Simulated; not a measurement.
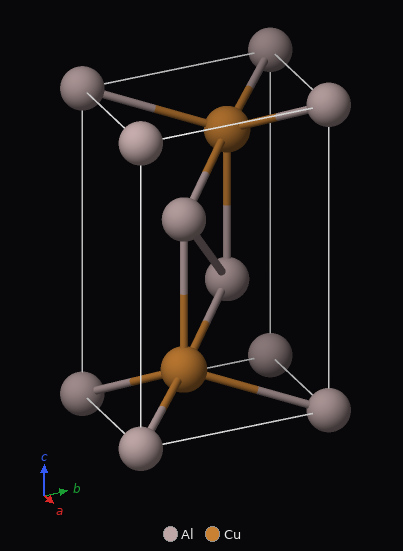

Crystal structure, ball-and-stick style, seen slightly off an axis. The wireframe shows the conventional unit cell. Cell: a = 4.10 Å, b = 4.10 Å, c = 4.98 Å, α = 90.00°, β = 90.00°, γ = 120.00°.

Its origin is a structure listed in the Materials Project. Earlier steps of the study may have refined or changed the cell and positions. It went into a calculation with the program.

> In words:

Formula: Al₃Cu₂. The atoms follow space group P-3m1 (No. 164); the Bravais lattice is primitive hexagonal. It has 5 atoms to the cell (3 Al, 2 Cu). By contacts within bonding range, the coordination numbers are Al 6 to 8 (mean 7.3) and Cu 8. Some metal-metal contacts may not be counted.

Setup: DFT PBEsol, scalar-relativistic, plane waves, PAW; wavefunction cutoff 420 eV, Brillouin-zone sampling on a 12×12×8 mesh, Gaussian smearing of 0.1 eV, no spin polarisation.

> What is the band gap, if any?

No gap: in this calculation bands cross the Fermi level.

> List the Bader charges.

Al +1.35 e; Cu -2.02 e.

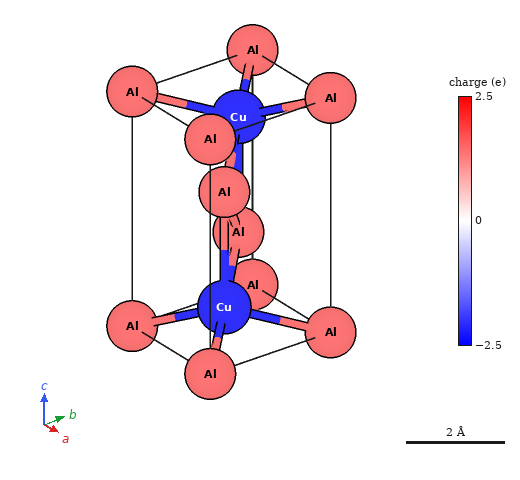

The atoms coloured by those charges. The run's cell of 5 atoms is drawn.

> Is the structure in equilibrium?

Yes. All forces vanish to within 0.01 eV/Å. The pressure is 0.0 GPa, close to zero.

Run time: a run of the PBEsol single point behind this (5 atoms in its input) took 2.9 min (wall time) on one thread of Intel Xeon Platinum 8259CL (Skylake/Cascade Lake), with a peak memory of 0.83 GiB. The command was `dft run input.yaml --threads 1 --pin off --max-ram 2560MiB --backend cpu --events-out ev --progress --plain --runs-dir out`. The host was shared, and the program was a development build.
